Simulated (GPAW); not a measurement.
System: LiTaO₃, space group R3c (No. 161), 10 atoms in the primitive cell.

```cif
data_structure
_symmetry_space_group_name_H-M 'R3c:H'
_symmetry_Int_Tables_number 161
_cell_length_a 5.1540
_cell_length_b 5.1540
_cell_length_c 13.7830
_cell_angle_alpha 90.000
_cell_angle_beta 90.000
_cell_angle_gamma 120.000
_cell_volume 317.08
loop_
_atom_site_label
_atom_site_type_symbol
_atom_site_symmetry_multiplicity
_atom_site_Wyckoff_symbol
_atom_site_fract_x
_atom_site_fract_y
_atom_site_fract_z
_atom_site_occupancy
Ta1 Ta 6 a 0.33333 0.66667 0.16757 1
O1 O 18 b 0.38280 0.37277 0.23647 1
Li1 Li 6 a 0.66667 0.33333 0.11413 1
```

Computed with GPAW: PBE, GPAW PAW data sets (gpaw-data 1.2.1), no spin polarisation, no spin-orbit coupling, 4×4×4 k mesh, 800 eV cutoff, Fermi-Dirac smearing of 0.05 eV.

What does the calculation give for the electronic structure? The path is Γ–L–B1|B–Z–Γ–X|Q–F–P1–Z|L–P.

The material is gapped. The gap along this path is 3.87 eV, from the valence-band top between Z and Γ to the conduction-band bottom at Γ; the smallest direct gap, at Γ, is only slightly larger at 3.89 eV. At F the lowest conduction band lies only 0.06 eV higher. At Γ the top valence band lies only 0.02 eV lower. The top valence band spans 0.3 eV and the lowest conduction band 1.4 eV; the flat valence band points to heavy, poorly mobile holes. The direct gaps are 4.50 eV at P1, 3.89 eV at Γ and 4.18 eV at F.

Spin-orbit coupling is left out, which matters for Ta. LDA, GGA and most meta-GGA functionals understate gaps. The cell is at 7 GPa in this functional. In reduced coordinates of the cell that was run, L is (0.5, 0, 0), B1 is (0.5, 0.237, −0.237), B is (0.763, 0.5, 0.237), Z is (0.5, 0.5, 0.5), X is (0.368, 0, −0.368), Q is (0.632, 0.368, 0), F is (0.5, 0.5, 0), P1 is (0.632, 0.632, 0.237) and P is (0.763, 0.368, 0.368).

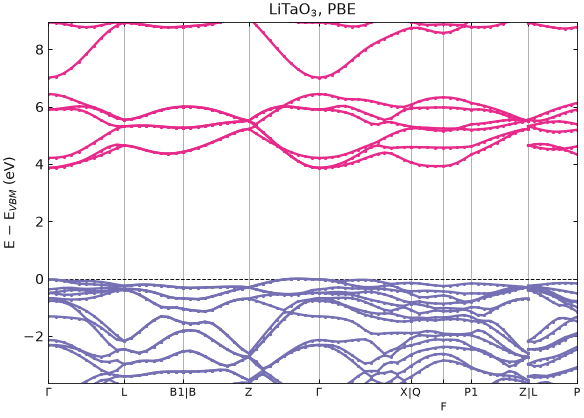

Band structure. Energies are counted from the top of the valence band.

Run time: a run of the PBE band structure behind this (10 atoms in its input) took 3.7 min on one thread of Intel Xeon 6975P-C (Granite Rapids). The host was shared, so the time is rough.
